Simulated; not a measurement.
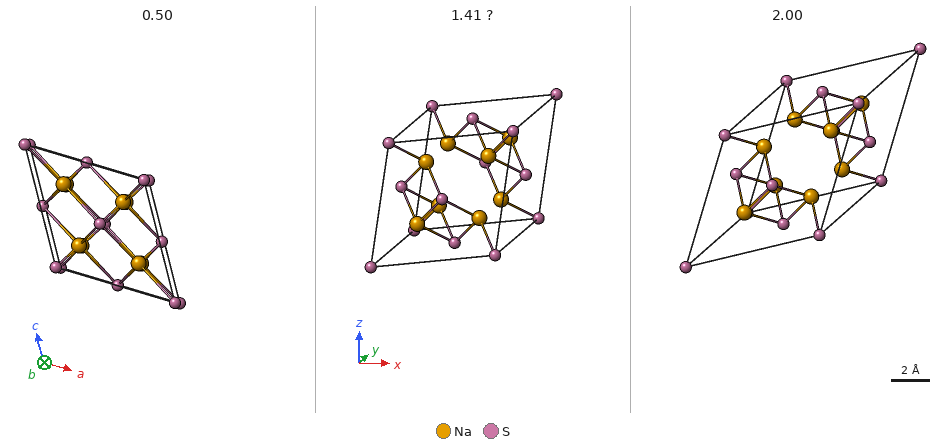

Solid Na$_{2}$S (Fm-3m): the ratio of the cell's length along [111] to its lengths across, counted as 1 for the reference, is changed at fixed volume (a trigonal path), with the atoms kept at their fractional coordinates. x, y and z are the Cartesian axes of the input. Style: ball-and-stick. Shown: the conventional cell (4 times the calculation's cell), slightly off an axis. Lengths and directions refer to the drawn axes.

All numbers below come from DFT PBEsol, scalar-relativistic, plane waves, PAW. Set-up: plane-wave cutoff 420 eV; k-point mesh 8 × 8 × 8; occupations gaussian; smearing width 0.05 eV; no spin polarisation. Energies (free energies at the smearing named) are counted from the cell as listed in its source, which wasn't relaxed.

| axial ratio over its reference value | energy change (meV/atom) |
| --- | --- |
| 0.50 | 2759 |
| 0.60 | 1122 |
| 0.71 | 380 |
| 0.85 | 64 |
| 0.93 | 11 |
| 1.00 | 0 |
| 1.08 | 10 |
| 1.20 | 52 |
| 1.41 | ? |
| 1.70 | 355 |
| 2.00 | 538 |

### Fill in the missing row.

A straight line between the two neighbours gives 179 meV/atom. A cubic through the four nearest rows (1.08, 1.20, 1.70, 2.00) gives, with Lagrange weights, (−0.5249)(10) + (1.1763)(52) + (0.4396)(355) + (−0.0910)(538) = 163 meV/atom. The calculation gives 164 meV/atom, so the cubic is 1 meV/atom too low and the straight line 15 meV/atom too high, as the curve bends upwards here.

The whole profile:

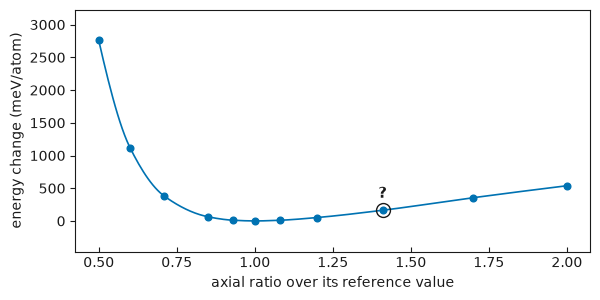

Time and hardware: 11 of the runs behind this (PBEsol single point; inputs of 3 atoms) took 2.1 to 3.6 s of wall time each (median 3.1 s), on one thread of Arm Neoverse V2. Launch command: `dft run input.yaml --threads 1 --pin off --max-ram 2560MiB --backend cpu --events-out ev --progress --plain --runs-dir out`. The hosts were shared, and the program was a development build.
